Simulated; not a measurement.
Sn$_{16}$NO$_{15}$ (cell with a defect)

The calculation's input:

```
crystal:
  lattice:
    - [5.3809106789, 5.3809514925, 0.0]
    - [5.3809106789, -5.3809514925, 0.0]
    - [0.0, 0.0, -9.494819992]
  atoms:
    - { symbol: Sn, position: [0.0004066127, 0.4995933873, 0.0001357424] }
    - { symbol: Sn, position: [0.5004066127, 0.4995933873, 0.0001357424] }
    - { symbol: Sn, position: [0.0004066127, 0.9995933873, 0.0001357424] }
    - { symbol: Sn, position: [0.5004066127, 0.9995933873, 0.0001357424] }
    - { symbol: Sn, position: [0.4995933873, 0.0004066127, 0.5001357424] }
    - { symbol: Sn, position: [0.9995933873, 0.0004066127, 0.5001357424] }
    - { symbol: Sn, position: [0.4995933873, 0.5004066127, 0.5001357424] }
    - { symbol: Sn, position: [0.9995933873, 0.5004066127, 0.5001357424] }
    - { symbol: Sn, position: [0.2495963991, 0.2504036009, 0.7428601638] }
    - { symbol: Sn, position: [0.7495963991, 0.2504036009, 0.7428601638] }
    - { symbol: Sn, position: [0.2495963991, 0.7504036009, 0.7428601638] }
    - { symbol: Sn, position: [0.7495963991, 0.7504036009, 0.7428601638] }
    - { symbol: Sn, position: [0.2504036009, 0.2495963991, 0.2428601638] }
    - { symbol: Sn, position: [0.7504036009, 0.2495963991, 0.2428601638] }
    - { symbol: Sn, position: [0.2504036009, 0.7495963991, 0.2428601638] }
    - { symbol: Sn, position: [0.7504036009, 0.7495963991, 0.2428601638] }
    - { symbol: "N", position: [0.2496108801, 0.0003905015, 0.6215020469] }
    - { symbol: O, position: [0.7496108801, 0.0003905015, 0.6215020469] }
    - { symbol: O, position: [0.2496108801, 0.5003905015, 0.6215020469] }
    - { symbol: O, position: [0.7496108801, 0.5003905015, 0.6215020469] }
    - { symbol: O, position: [0.2503891199, 0.4996094985, 0.1215020469] }
    - { symbol: O, position: [0.7503891199, 0.4996094985, 0.1215020469] }
    - { symbol: O, position: [0.2503891199, 0.9996094985, 0.1215020469] }
    - { symbol: O, position: [0.7503891199, 0.9996094985, 0.1215020469] }
    - { symbol: O, position: [0.4996094985, 0.2503891199, 0.6215020469] }
    - { symbol: O, position: [0.9996094985, 0.2503891199, 0.6215020469] }
    - { symbol: O, position: [0.4996094985, 0.7503891199, 0.6215020469] }
    - { symbol: O, position: [0.9996094985, 0.7503891199, 0.6215020469] }
    - { symbol: O, position: [0.0003905015, 0.2496108801, 0.1215020469] }
    - { symbol: O, position: [0.5003905015, 0.2496108801, 0.1215020469] }
    - { symbol: O, position: [0.0003905015, 0.7496108801, 0.1215020469] }
    - { symbol: O, position: [0.5003905015, 0.7496108801, 0.1215020469] }
basis:
  ecutwfc: 420
  xc_grid: 2
kpoints:
  mp_grid: { grid: [4, 4, 3], shift: [0.5, 0.5, 0.0] }
hamiltonian:
  xc: pbesol
scf:
  occupations: { method: gaussian, width: 0.1 }
output:
  forces: true
  stress: false
  eigenvalues: true
  write_density: true
  write_potential: true
  elf: true
  volumetric_format: npy
relax:
  adjacent_minimum: "off"
  f_tol: 0.025
  max_steps: 45
```

Command:

```sh
dft run input.yaml --threads 4 --pin off --max-ram 10240MiB --backend cpu --events-out ev --progress --plain --runs-dir out
```

The fields are those of the run's last geometry, not of the input's.

Computed without spin polarisation.

All numbers below come from DFT PBEsol, scalar-relativistic, plane waves, PAW.

### What will maps of the valence pseudo-density and electron localisation function show?

Sn–N (2.17 Å): the density is about 0.6 e/Å³ at the midpoint; the ELF peaks at about 0.85 in the valence shell of N, 0.7 Å from its nucleus, and is about 0.35 at the midpoint.
Sn–O (2.22 Å): the density is about 0.48 e/Å³ at the midpoint; the ELF peaks at about 0.85 in the valence shell of O, 0.6 Å from its nucleus, and is about 0.20 at the midpoint: no localised pair shows between them.

### Does the calculation make it a metal, or give it a gap?

It has no gap at the Fermi level at this level of theory.

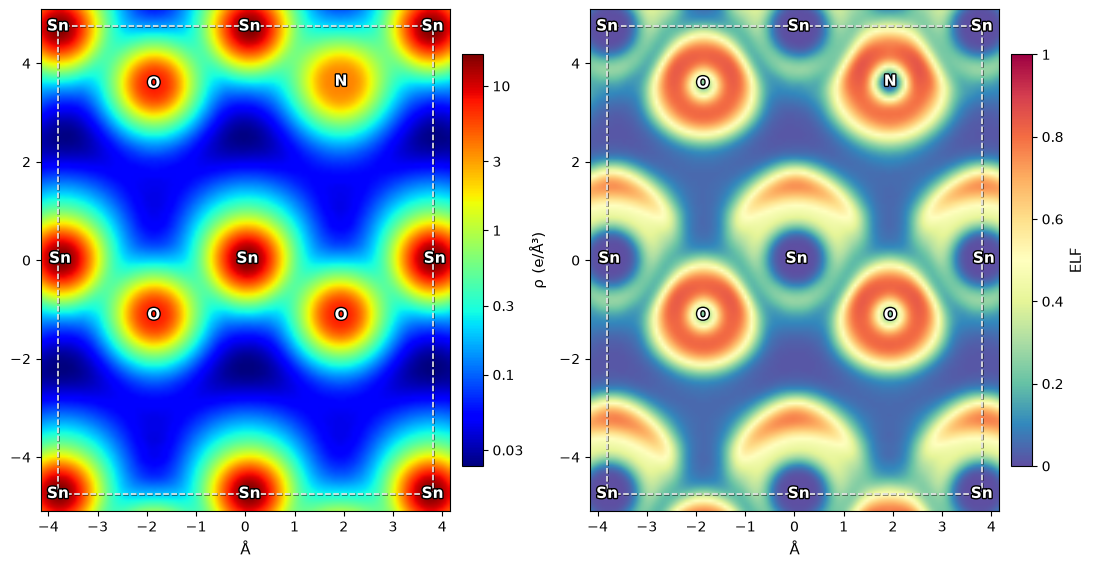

Computed valence pseudo-density and electron localisation function on the (100) plane of the calculation cell, in this order. 

The PBEsol relaxation behind this (32 atoms in its input) took 6.7 min on 4 threads of Intel Xeon Platinum 8488C (Sapphire Rapids), with a peak memory of 2.8 GiB. The host was shared, and the program was a development build.
